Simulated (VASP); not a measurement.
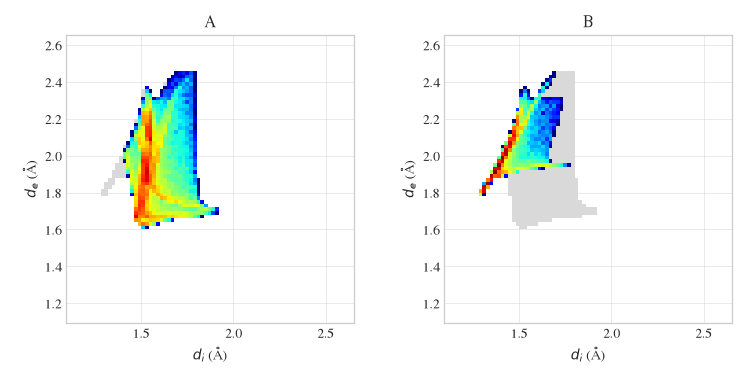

Fingerprint plots of the Hirshfeld surface computed for one BrF6 unit (covalently bonded non-metal atoms) in CsBrF6 in space group R-3, each panel colouring one kind of contact over the whole plot in grey. The kinds are F···Cs, F···F, in shuffled order.

The surface is where the fragment's share of the procrystal density (the sum of the densities of spherically averaged neutral Hartree-Fock atoms) equals one half. d_i and d_e are the distances from the surface to the nearest nucleus inside and outside. From Rb on the atoms have core potentials, so only their outer electrons count.

Source of the atomic positions: an entry of the Crystallography Open Database, as set up for an electronic-structure calculation.

```cif
data_structure
_symmetry_space_group_name_H-M 'R-3:H'
_symmetry_Int_Tables_number 148
_cell_length_a 7.7993
_cell_length_b 7.7993
_cell_length_c 7.9627
_cell_angle_alpha 90.000
_cell_angle_beta 90.000
_cell_angle_gamma 120.000
_cell_volume 419.48
loop_
_atom_site_label
_atom_site_type_symbol
_atom_site_symmetry_multiplicity
_atom_site_Wyckoff_symbol
_atom_site_fract_x
_atom_site_fract_y
_atom_site_fract_z
_atom_site_occupancy
Cs1 Cs 3 b 0.00000 0.00000 0.50000 1
Br1 Br 3 a 0.00000 0.00000 0.00000 1
F1 F 18 f 0.72140 0.54750 0.46970 1
```

Which panel shows which contact, and what share of the surface does each take?

Answer. A: F···F, 70 % of the area, smallest d_i + d_e about 3.1 Å. B: F···Cs, 30 % of the area, smallest d_i + d_e about 3.1 Å.

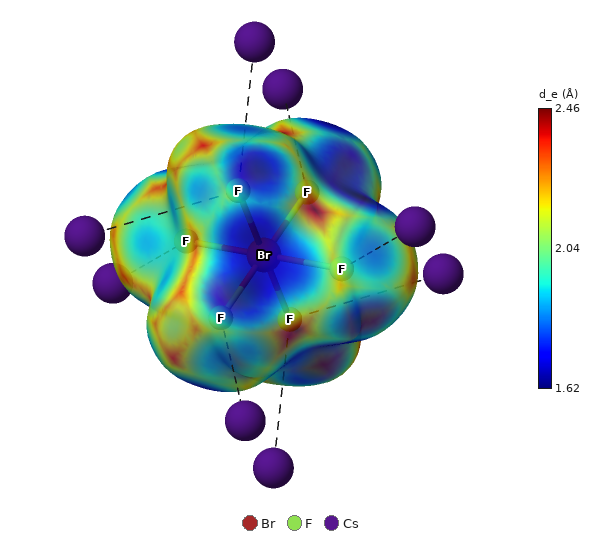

Hirshfeld surface computed for one BrF6 unit (covalently bonded non-metal atoms) in CsBrF₆ in space group R-3, coloured by d_e. Dashed lines lead to the closest neighbours outside.

Run time: the PBE single point behind this (8 atoms in its input) took 3.4 min of wall time on one MPI rank of AMD EPYC 7R43 (Zen 3). Launch command: `mpirun -np 1 vasp_std > vasp.out`. The host was shared, so the time is rough.
